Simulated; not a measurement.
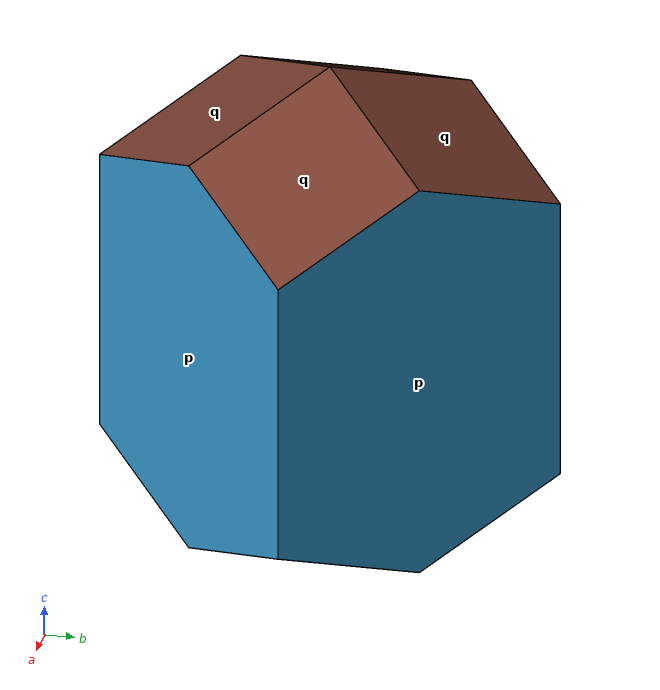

Crystal habit computed by the BFDH rule (growth rate of a face proportional to 1/d, systematic absences taken into account). This is a geometric estimate, not an energy calculation. Faces of one form share a colour. Cell of WO2: space group P4_2/mnm (No. 136), a = 4.992 Å, b = 4.992 Å, c = 2.710 Å, α = 90.00°, β = 90.00°, γ = 90.00°. Origin: the end point of a relaxation with the program, DFT, PBE, plane waves, PAW. Forms under 0.4 % of the area are left out.

**Give the Miller indices of each colour.**

blue (p): {110} (d = 3.53 Å, 66 % of the area); brown (q): {101} (d = 2.38 Å, 34 % of the area).

Cost: the PBE relaxation behind this (6 atoms in its input) took 19 s (wall time) on 2 threads of AMD EPYC 7R13 (Zen 3), with a peak memory of 0.53 GiB. The host was shared with other jobs. The program was a development build.
